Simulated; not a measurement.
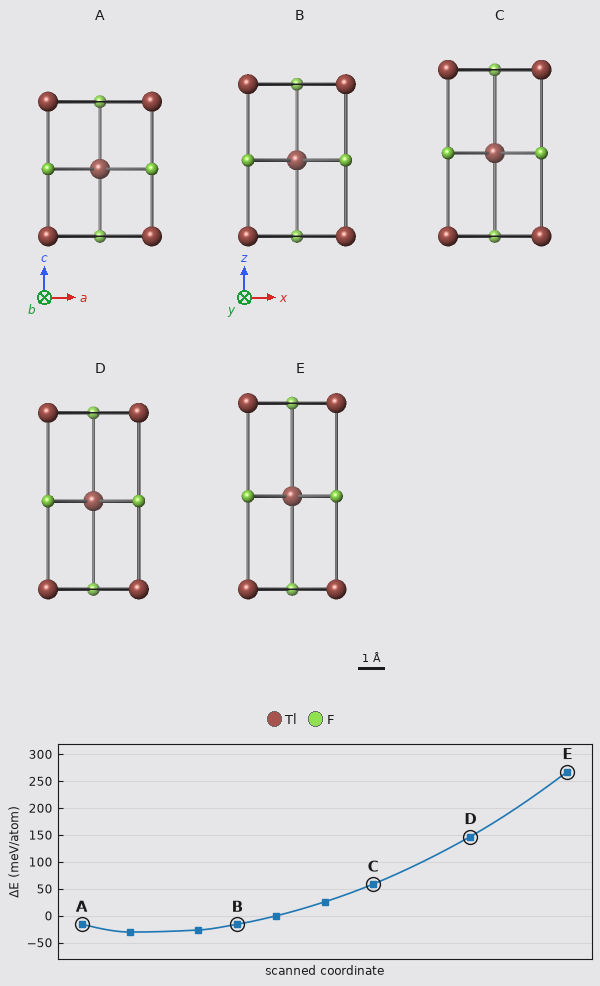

Frames of a one-coordinate scan of crystalline TlF (I4/mmm). x, y and z are the Cartesian axes of the input. A ball-and-stick model of the conventional cell (2 times the calculation's cell), seen along the b axis. Lengths and directions refer to the drawn axes.

These are results of DFT r2SCAN, scalar-relativistic, plane waves, PAW, not measurements. Set-up: plane-wave cutoff 500 eV; k-point mesh 12 × 12 × 12; occupations gaussian; smearing width 0.05 eV; no spin polarisation. Energies (free energies at the smearing named) are counted from the cell as listed in its source, which wasn't relaxed.

Question: What is being scanned?

Answer: The ratio of the cell's length along z to its lengths across, counted as 1 for the reference, is changed at fixed volume (a c/a path), with the atoms kept at their fractional coordinates. In the frames the relative ratio is 0.80 (A), 0.96 (B), 1.10 (C), 1.20 (D), 1.30 (E). The lowest computed point lies at the relative ratio 0.85 (−30.1 meV/atom). The end points stand at −15.5 meV/atom (0.80) and 268.1 meV/atom (1.30). The unrelaxed reference is under a pressure of 1.2 GPa. The distortion keeps the space group I4/mmm. At the relative ratio 1.30 the cell of the drawing goes a 3.771 → 3.455 Å, b 3.771 → 3.455 Å, c 6.115 → 7.284 Å.

Cost: 9 of the runs behind this (r2SCAN single point; inputs of 2 atoms) took 12 to 17 s of wall time each (median 12 s), on one thread of Arm Neoverse V1. Launch command: `dft run input.yaml --threads 1 --pin off --max-ram 2560MiB --backend cpu --events-out ev --progress --plain --runs-dir out`. The hosts were shared with other jobs. The program was a development build.
